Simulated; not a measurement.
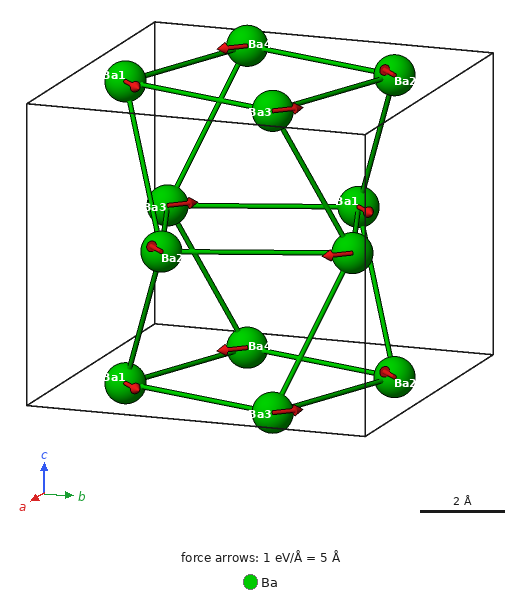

A changed version of a symmetric starting cell of Ba (made from another compound by putting Ba in place of Sr), with the computed forces as red arrows. Besides, all lengths are scaled by −2.0 % (volume −5.8 %). Style: ball-and-stick. Shown: the conventional cell (2 times the calculation's cell), slightly off an axis. Lengths and directions refer to the drawn axes.

Theory: DFT PBEsol, scalar-relativistic, plane waves, PAW. Set-up: plane-wave cutoff 420 eV; k-point mesh 8 × 8 × 8; occupations gaussian; smearing width 0.1 eV; no spin polarisation.

**Where do the forces point?**

The atoms keep their fractional coordinates. No relaxation follows. The starting cell wasn't computed here and needn't be at equilibrium, so the pressure needn't be due to the change alone. Near-neighbour distances before and after: Ba–Ba 4.665 → 4.573 Å, Ba–Ba 4.355 → 4.270 Å, Ba–Ba 4.109 → 4.028 Å. The space group stays I4/mcm (No. 140). The pressure is −0.7 GPa (not all of it need come from the change, since the unchanged cell can be under pressure at this level too). The largest forces, 0.16 eV/Å, act on Ba1, Ba2, Ba3 and Ba4; on Ba3 it points along [−1 1 0].

Run time: the PBEsol single point behind this (4 atoms in its input) took 34 s of wall time on one thread (processor not recorded). The program was a development build.
